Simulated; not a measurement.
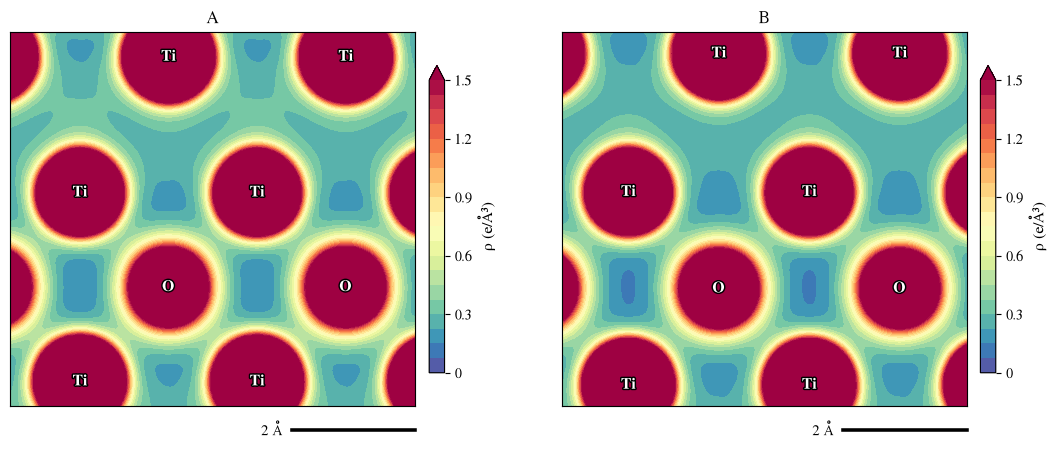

Ti$_{2}$O. The valence charge density (pseudo) of two cells that differ in size, on the (101) plane of each (indices in the axes of the calculation cell), at one length scale and on one colour scale; one has 10.9 and the other 11.6 Å³ an atom.

These are results of an electronic-structure code, Kohn-Sham DFT of a periodic cell, r2SCAN, built-in PAW, not measurements.

The larger cell:

```
Ti O
1.0
     2.91940    0.00000    0.00000
    -1.45970    2.52827    0.00000
     0.00000    0.00000    4.71300
Ti O
2 1
Direct
  0.33333 0.66667 0.72126
  0.66667 0.33333 0.27874
  0.00000 0.00000 0.00000
```

The smaller cell: a = 2.860 Å, b = 2.860 Å, c = 4.617 Å, α = 90.00°, β = 90.00°, γ = 120.00°.

Q: Which is the denser cell? Describe the effect of the change.

A: Panel A is the smaller cell, by 6 % in volume. From the larger cell to the smaller, the shortest Ti–Ti contact goes from 2.68 to 2.63 Å, and the density at its midpoint from 0.27 to 0.28 e/Å³; Ti–O goes from 2.14 to 2.09 Å, and the density at its midpoint from 0.42 to 0.47 e/Å³; the pressure goes from 9 to 25 GPa.

Run times: two timed runs behind this (r2SCAN single point; inputs of 3 atoms) took 6.2 s of wall time each, on one thread of Intel Xeon at 2.3 GHz. Launch command: `dft run input.yaml --threads 1 --pin off --max-ram 3584MiB --backend cpu --events-out ev --progress --plain --runs-dir out`. The hosts were shared, so the times are rough. The program was a development build.
